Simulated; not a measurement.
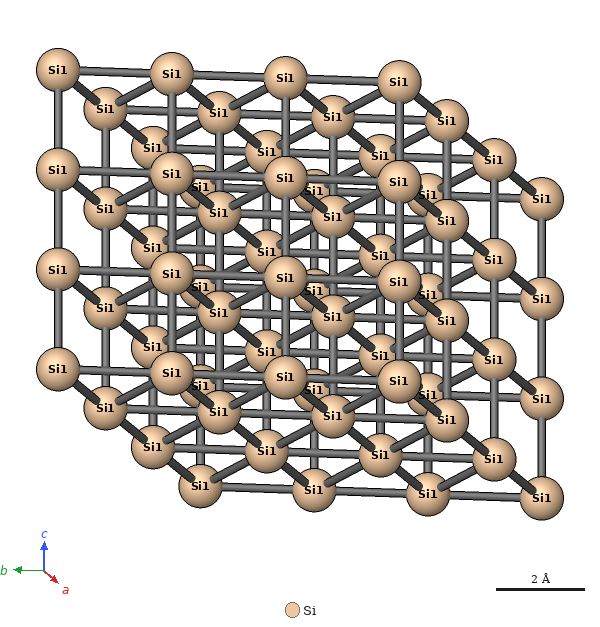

The starting point is a symmetric starting cell of Si. A ball-and-stick model of the cell of the calculation, repeated 3 × 3 × 3 with one cell outlined, seen from a free direction.

Method: DFT PBE, scalar-relativistic, plane waves, PAW. (plane-wave cutoff 420 eV; k-point mesh 18 × 18 × 16; occupations gaussian; smearing width 0.1 eV; no spin polarisation)

Now this is done to it. The cell is strained by +5.1 % along c and −0.9 % across it (volume +3.3 %), the atoms keeping their fractional coordinates. No relaxation follows. The starting cell wasn't computed here and needn't be at equilibrium, so the pressure needn't be due to the change alone.

The input:
```yaml
crystal:
  lattice:
    - [2.5972461893, 0.0, 0.0]
    - [-1.2986230947, 2.2492811798, 0.0]
    - [0.0, 0.0, 2.5924097629]
  atoms:
    - { symbol: Si, position: [0.0, 0.0, 0.0] }
basis:
  ecutwfc: 420
kpoints:
  mp_grid: { grid: [18, 18, 16] }
hamiltonian:
  xc: pbe
scf:
  occupations: { method: gaussian, width: 0.1 }
output:
  forces: true
  stress: true
  eigenvalues: true
```

Run as
```bash
dft run input.yaml --threads 1 --pin off --max-ram 1331MiB --backend cpu --events-out ev --progress --plain --runs-dir out
```

### What is the effect?

Among the bonded contacts that change: Si–Si 2.466 → 2.592 Å, Si–Si 2.621 → 2.597 Å. The space group stays P6/mmm (No. 191). The pressure is −0.3 GPa (not all of it need come from the change, since the unchanged cell can be under pressure at this level too). The principal stresses (compression positive) are −10.3 GPa along c and 4.8 GPa across it. All forces vanish by symmetry.

The changed structure in the same view:

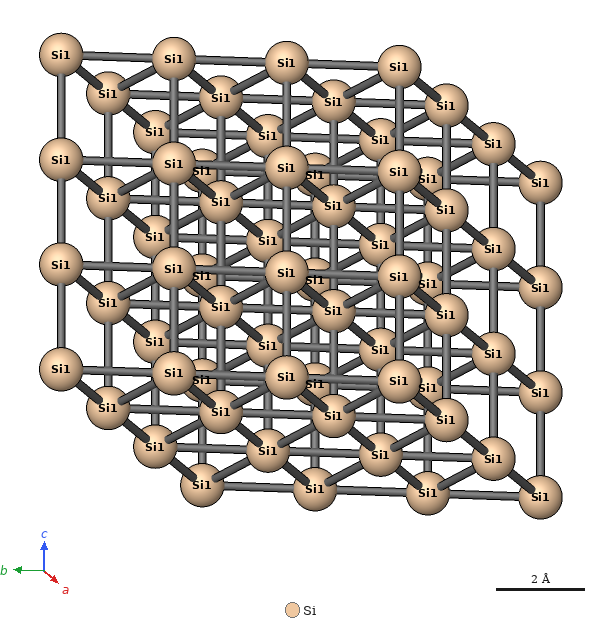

Time and hardware: the PBE single point behind this took 1.7 s of wall time on one thread (processor not recorded). The program was a development build.
